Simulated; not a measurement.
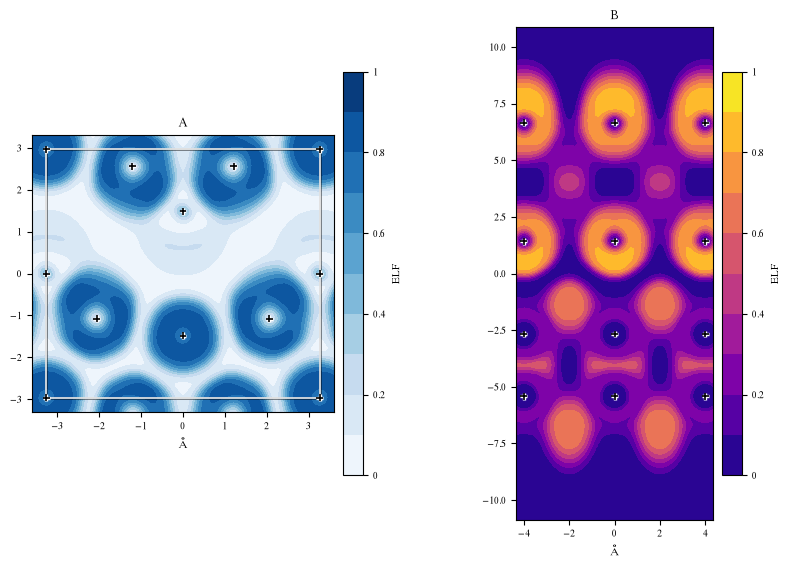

The electron localisation function of 2 systems, each on a plane through atoms (crosses mark nuclei in the plane).

Theory: DFT LDA, scalar-relativistic, plane waves, PAW.

System 1: InSe, the (11̄0) plane of the calculation cell, a cut from vacuum to vacuum. 

```
CELL_PARAMETERS angstrom
4.00000 0.00000 0.00000
-2.00000 3.46410 0.00000
0.00000 0.00000 51.20000
ATOMIC_POSITIONS crystal
Se 0.33333 0.66667 0.17948
In 0.00000 0.00000 0.20385
In 0.00000 0.00000 0.25741
Se 0.33333 0.66667 0.28187
Se 0.00000 0.00000 0.33728
In 0.66667 0.33333 0.36173
In 0.66667 0.33333 0.41529
Se 0.00000 0.00000 0.43966
```

System 2: HfSiO$_{4}$, the (010) plane of the conventional cell. Space group I4₁/amd.

### Match each panel to its system.

Panel A is system 2, HfSiO$_{4}$: the plane holds Hf, Si and O. Si–O (1.62 Å): the ELF peaks at about 0.85 between the atoms: a polar covalent bond. Panel B is system 1, InSe: the plane holds In and Se. In–In (2.74 Å): the ELF reaches about 0.50 near the midpoint.

Wall times: LDA cell relaxation (12 atoms), 9.5 s on 8 threads of Intel Xeon Platinum 8259CL (Skylake/Cascade Lake); LDA relaxation (8 atoms), 97 s on 8 threads of AMD EPYC 7R43 (Zen 3). The times give a sense of scale, and aren't a controlled comparison. The hosts were shared with other jobs. The program was a development build.
